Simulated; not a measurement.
Ta2C

```
Ta C
1.0
     3.10590    0.00000    0.00000
    -1.55295    2.68979    0.00000
     0.00000    0.00000    4.94640
Ta C
2 1
Direct
  0.66667 0.33333 0.74799
  0.33333 0.66667 0.25201
  0.00000 0.00000 0.00000
```

Space group P-3m1; computed pressure about −2 GPa in this cell.

Level of theory: Kohn-Sham DFT of a periodic cell, PBE with D3(BJ), all-electron PAW datasets made for the crystal.

Core electrons are frozen (PAW), and the valence fields are smoothed inside the atomic spheres.

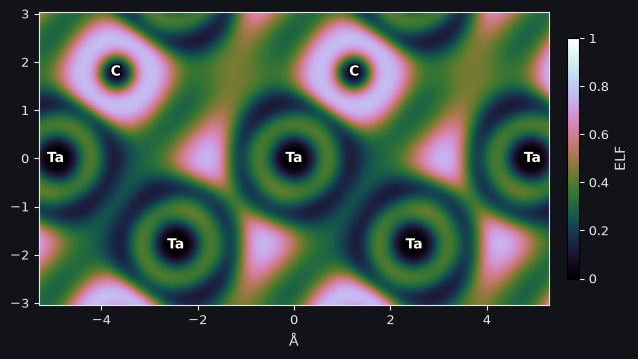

Figure 1. ELF on the (110) plane of the conventional cell.

Question: Read the bonding off the picture.

Answer: The section cuts through Ta and C sites. Ta–C (2.18 Å): the ELF peaks at about 0.75 in the valence shell of C, 0.7 Å from its nucleus, and is about 0.25 at the midpoint. Ta–Ta (3.04 Å): the ELF is about 0.35 at the midpoint. The ELF has a maximum of about 0.75 in the space between the atoms, 1.8 Å from four Ta atoms, on no atom or two-centre bond.

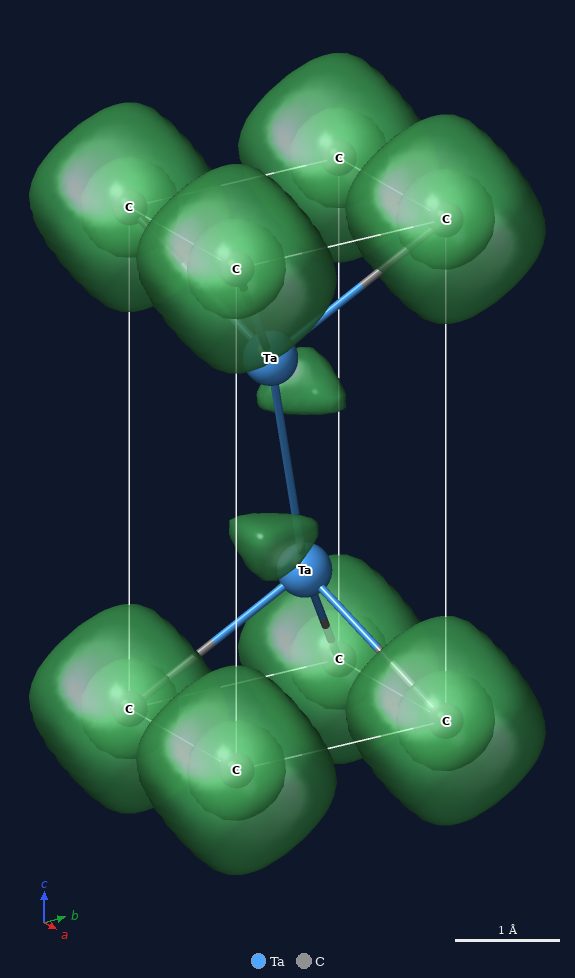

Figure 2. Isosurface of the ELF at 0.65 (green), seen slightly off an axis. Core shells are left out. Sticks mark near contacts.

Question: Identify the bonds, lone pairs and shells in this picture.

Answer: The ELF exceeds this value in one region wrapped around C (its valence shell) and two pockets between the atoms, centred on no nucleus (multi-centre or interstitial), counted in one cell of 3 atoms. Any copies at cell faces, edges or corners count once.

Run time: the run behind this (3 atoms in its input) took 16 s of wall time on 2 threads of Arm Neoverse V1, with a peak memory of 0.82 GiB. Command: `dft run input.yaml --threads 2 --pin off --max-ram 5120MiB --backend cpu --events-out ev --progress --plain --runs-dir out`. The host was shared, so the time is rough. The program was a development build.
